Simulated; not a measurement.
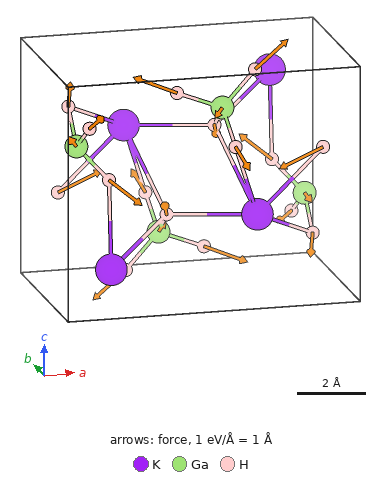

Starting geometry of a crystal of KGaH4 (set up in Pnma) with the computed forces as orange arrows. Style: ball-and-stick. Shown: the cell of the calculation, slightly off an axis.

Level of theory: DFT, PBE, plane-wave PAW, default files, scalar-relativistic.

Input file:
```yaml
crystal:
  lattice:
    - [8.987, 0.0, 0.0]
    - [0.0, 5.613, 0.0]
    - [0.0, 0.0, 7.262]
  atoms:
    - { symbol: K, position: [0.1886, 0.25, 0.1537] }
    - { symbol: K, position: [0.3114, 0.75, 0.6537] }
    - { symbol: K, position: [0.6886, 0.25, 0.3463] }
    - { symbol: K, position: [0.8114, 0.75, 0.8463] }
    - { symbol: Ga, position: [0.5689, 0.25, 0.811] }
    - { symbol: Ga, position: [0.9311, 0.75, 0.311] }
    - { symbol: Ga, position: [0.0689, 0.25, 0.689] }
    - { symbol: Ga, position: [0.4311, 0.75, 0.189] }
    - { symbol: H, position: [0.6805, 0.25, 0.9641] }
    - { symbol: H, position: [0.8195, 0.75, 0.4641] }
    - { symbol: H, position: [0.1805, 0.25, 0.5359] }
    - { symbol: H, position: [0.3195, 0.75, 0.0359] }
    - { symbol: H, position: [0.4224, 0.9737, 0.3108] }
    - { symbol: H, position: [0.0776, 0.0263, 0.8108] }
    - { symbol: H, position: [0.9224, 0.5263, 0.1892] }
    - { symbol: H, position: [0.5776, 0.4737, 0.6892] }
    - { symbol: H, position: [0.5776, 0.0263, 0.6892] }
    - { symbol: H, position: [0.9224, 0.9737, 0.1892] }
    - { symbol: H, position: [0.0776, 0.4737, 0.8108] }
    - { symbol: H, position: [0.4224, 0.5263, 0.3108] }
    - { symbol: H, position: [0.4133, 0.25, 0.8864] }
    - { symbol: H, position: [0.0867, 0.75, 0.3864] }
    - { symbol: H, position: [0.9133, 0.25, 0.6136] }
    - { symbol: H, position: [0.5867, 0.75, 0.1136] }
kpoints:
  mp_grid: { grid: [3, 5, 4] }
scf:
  occupations: { method: fermi_dirac, width: 0.02 }
hamiltonian:
  xc: pbe
  pseudopotentials: { kind: paw }
output:
  forces: true
  stress: true
  populations: true
  efg:
    quadrupole_moments_barn: { K: 0.0603, Ga: 0.107, H: 0.00285783 }
    contact_densities: true
  write_density: true
  write_potential: true
  elf: true
  volumetric_format: npy
relax:
  f_tol: 0.02
  max_steps: 60
```

Run as
```bash
dft run input.yaml --threads 1 --pin off --max-ram 3072MiB --backend cpu --events-out ev --progress --plain --runs-dir out
```

What follows when this structure is relaxed?

It isn't relaxed: the largest force vector, on H atoms, is 1.49 eV/Å. The final displacements follow the starting forces only in part (cosine between the two patterns 0.78). After 3 accepted moves (4 points after the start) the energy has fallen by 37.2 meV per atom. Largest force component: 1.4 eV/Å at the start, 0.011 eV/Å at the end. 1 step only repeated the SCF at the same geometry. The largest moves, 0.13 Å, are those of H21, H22, H23 and H24. H22 goes along [2 0 1]. Largest moves by element: H 0.13 Å, K 0.09 Å, Ga 0.05 Å. The cell stays as it was. Near-neighbour distances that change, for instance: Ga5–H9 1.497 → 1.595 Å, Ga5–H21 1.502 → 1.590 Å, Ga5–H16 1.538 → 1.609 Å, K1–H11 2.776 → 2.739 Å. Bond angles that change, for instance: K4–H10–Ga6 139.4° → 132.0°, K1–H15–Ga6 116.8° → 111.0°, H11–K1–H15 83.6° → 89.1°. The space group stays Pnma (No. 62). Cost: 2.4 min on 1 thread of Arm Neoverse V1 (shared host), peak memory 0.79 GiB.
